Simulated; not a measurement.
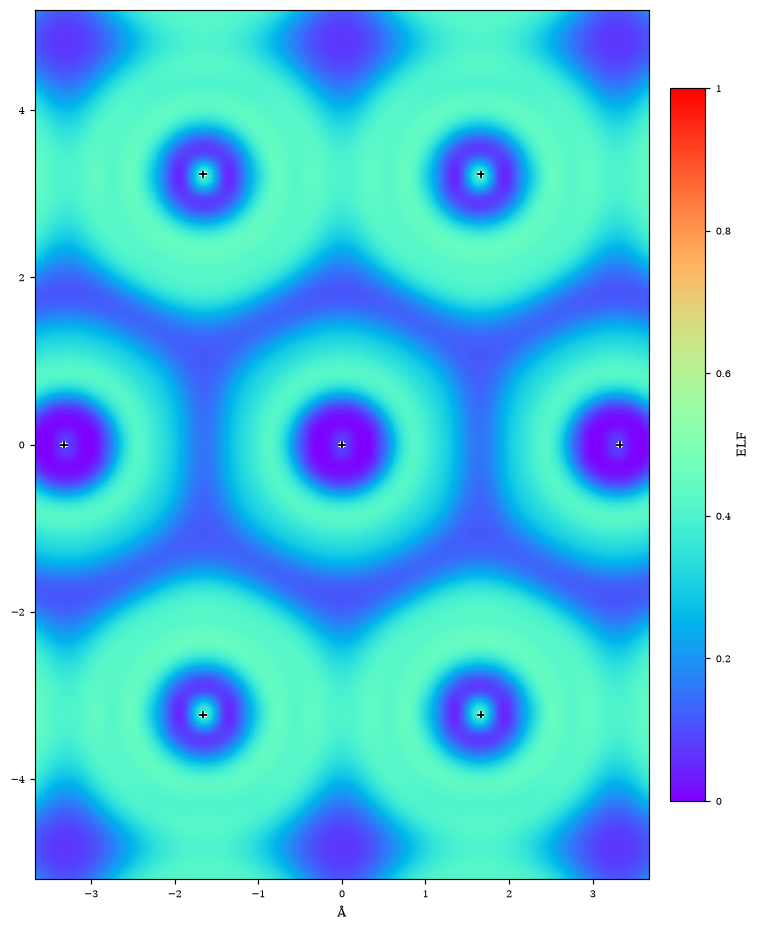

The ELF on a plane through atoms (crosses mark nuclei in the plane).

Computed with an electronic-structure code, DFT r2SCAN, scalar-relativistic, plane waves, PAW.

Candidates:
A. TlBi₂, a = 5.60 Å, b = 5.60 Å, c = 3.32 Å, α = 90.00°, β = 90.00°, γ = 120.00°. Space group P6/mmm; a structure from a database of computed crystals, not necessarily the ambient phase; changed on purpose from its base cell (volume × 0.94, shape and atoms relaxed); computed pressure about 3 GPa in this cell; computed without spin polarisation.
B. NbRh, a = 2.86 Å, b = 2.86 Å, c = 3.87 Å, α = 90.00°, β = 90.00°, γ = 90.00°. Space group P4/mmm; computed pressure about −4 GPa in this cell; computed without spin polarisation.

Which system is this?

Candidate A: TlBi₂ on the (110) plane of the conventional cell, which holds Tl and Bi. Tl–Tl (3.32 Å): the ELF is about 0.15 at the midpoint (no localised pair shows between them). Tl–Bi (3.63 Å): the ELF is about 0.15 at the midpoint: no shared electron pair shows on this line.

Wall times: r2SCAN single point (2 atoms), 53 s on one thread of Arm Neoverse V2; r2SCAN fixed-volume relaxation (3 atoms), 64 s on one thread of Arm Neoverse V1. The times give a sense of scale, and aren't a controlled comparison. The hosts were shared, and the program was a development build.
